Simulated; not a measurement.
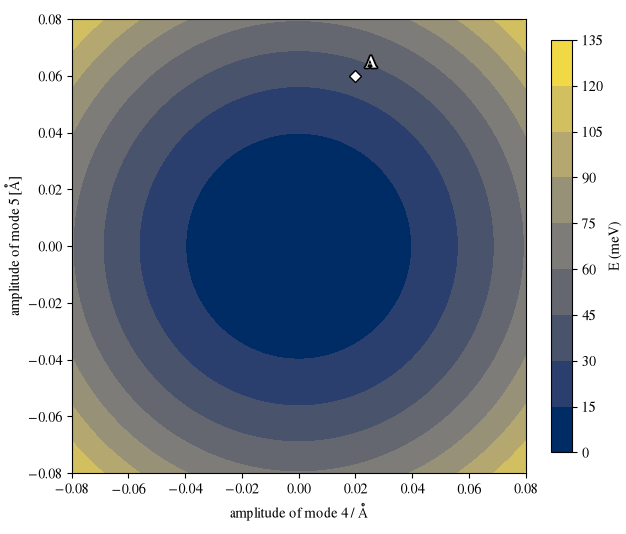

FeCo3 (Pm-3m, No. 221; 4 atoms in the cell). The energy is mapped over two normal modes frozen in (zone-centre modes of the 4-atom cell of this scan). The first coordinate is: amplitude of mode 4 (213 cm⁻¹), largest displacement; the second: amplitude of mode 5 (213 cm⁻¹), largest displacement. Nothing is relaxed (the cell and all other modes fixed). The scan uses a 9 × 9 grid; 15 points were computed and 66 follow by symmetry. Points are written as (first, second). All energies are given in meV per cell relative to the lowest grid point. The electronic state followed may not be the lowest one. The calculation used DFT LDA, scalar-relativistic, plane waves, PAW. Settings: cutoff 520 eV, k-mesh 12×12×12, gaussian smearing 0.15 eV, spin-polarised.

Drawn: filled contours, the point A. Between grid points the surface is interpolated.

Is A at rest? If not, where is it pushed?

A, at (0.02 Å, 0.06 Å), is not a stationary point. The computed force is 380 meV for each Å towards smaller values of the first coordinate and 1100 meV for each Å towards smaller values of the second coordinate.

PAW datasets: the set soft_1.

A run of the calculation behind this (4 atoms in its input) took 29 min of wall time on 4 threads of Arm Neoverse V1. The command was `dft run input.yaml --threads 4 --pin off --max-ram 8192MiB --backend cpu --events-out ev --progress --plain --runs-dir out`. The host was shared with other jobs. The program was a development build.
